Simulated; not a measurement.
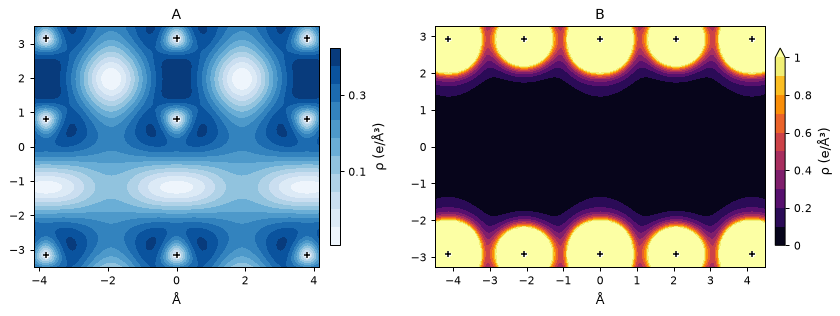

The valence electron density of 2 systems, each on a plane through atoms (crosses mark nuclei in the plane).

Level of theory: Kohn-Sham DFT of a periodic cell, BLYP with D3(BJ), built-in PAW.

System 1: Si, the (010) plane of the conventional cell. Space group P6₃/mmc; a cell that goes back to a database of computed crystals (as listed there, or changed since), not necessarily the ambient phase.

```xyz
4
Lattice="3.8107 0.0000 0.0000 -1.9053 3.3001 0.0000 0.0000 0.0000 6.3106" Properties=species:S:1:pos:R:3 pbc="T T T"
Si    1.9054    1.1000    5.9121
Si    0.0000    2.2001    2.7567
Si    1.9054    1.1000    3.5539
Si    0.0000    2.2001    0.3986
```

System 2: TaF₃, the (011) plane of the conventional cell. Space group Pm-3m.

```
Ta F
1.0
     4.13154    0.00000    0.00000
     0.00000    4.13154    0.00000
     0.00000    0.00000    4.13154
Ta F
1 3
Direct
  0.00000 0.00000 0.00000
  0.00000 0.00000 0.50000
  0.00000 0.50000 0.00000
  0.50000 0.00000 0.00000
```

Match each panel to its system.

Answer. Panel A is system 1, Si: the plane holds Si. Si–Si (2.36 Å): ρ is about 0.58 e/Å³ halfway. Panel B is system 2, TaF₃: the plane holds Ta and F. Ta–F (2.07 Å): ρ is about 0.56 e/Å³ halfway.

Time and hardware: of two timed runs behind this (BLYP+D3(BJ) cell relaxation; inputs of 4 atoms), the shorter needed 7 s of wall time and the longer 15 s, on one thread of Intel Xeon at 2.3 GHz. Launch command: `dft run input.yaml --threads 1 --pin off --max-ram 3584MiB --backend cpu --events-out ev --progress --plain --runs-dir out`. The hosts were shared, so the times are rough. The program was a development build.
